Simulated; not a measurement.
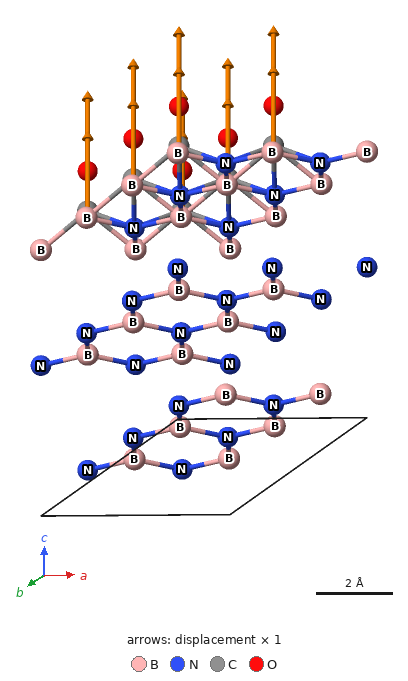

This is a constrained relaxation of a slab of composition B$_{3}$CN$_{3}$O (cut from the R3m phase). The starting structure is drawn; orange arrows show the displacements, at their true length.

The picture is a ball-and-stick view of the 2 × 3 repeat of the cell, outlined in the plane, without the vacuum, seen from a free direction.

Case: CO put at a hollow N-B site. The slab is the (0 0 1) face of BN with CO on it. 2 atoms are held fixed.

Method: DFT PBE+D3(BJ), scalar-relativistic, plane waves, PAW. (plane-wave cutoff 420 eV; k-point mesh 12 × 12 × 1; occupations gaussian; smearing width 0.05 eV; no spin polarisation; dipole correction; atoms relaxed in a fixed cell; force threshold 0.03 eV/Å; at most 70 steps)

Question: Describe the change and its energy.

Answer: The largest moves, 2.33 Å, are those of C and O atoms. By element the largest moves are C 2.33 Å, O 2.32 Å, N 0.02 Å, B 0.01 Å. The lattice vectors keep their values. Near-neighbour distances that change, for instance: C–N 1.653 → 3.466 Å, B–C 1.654 → 3.464 Å, C–O 1.150 → 1.134 Å. Near contacts open: B–C (1.65 → 3.46 Å), C–N (1.65 → 3.47 Å). The energy falls by 10.697 eV per cell of the calculation in 17 accepted moves (18 points after the start). Largest force component left free by the constraints: 9.9 eV/Å at the start, 0.0042 eV/Å at the end. 1 step only repeated the SCF at the same geometry.

Limits of the set-up: the periodic images lie only 2.5 Å apart, so the values are limited by the cell's size.

The PBE+D3(BJ) relaxation behind this (8 atoms in its input) took 4 min of wall time on one thread of Arm Neoverse V1, with a peak memory of 0.38 GiB. Command: `dft run input.yaml --threads 1 --pin off --max-ram 2560MiB --backend cpu --events-out ev --progress --plain --runs-dir out`. The host was shared, and the program was a development build.
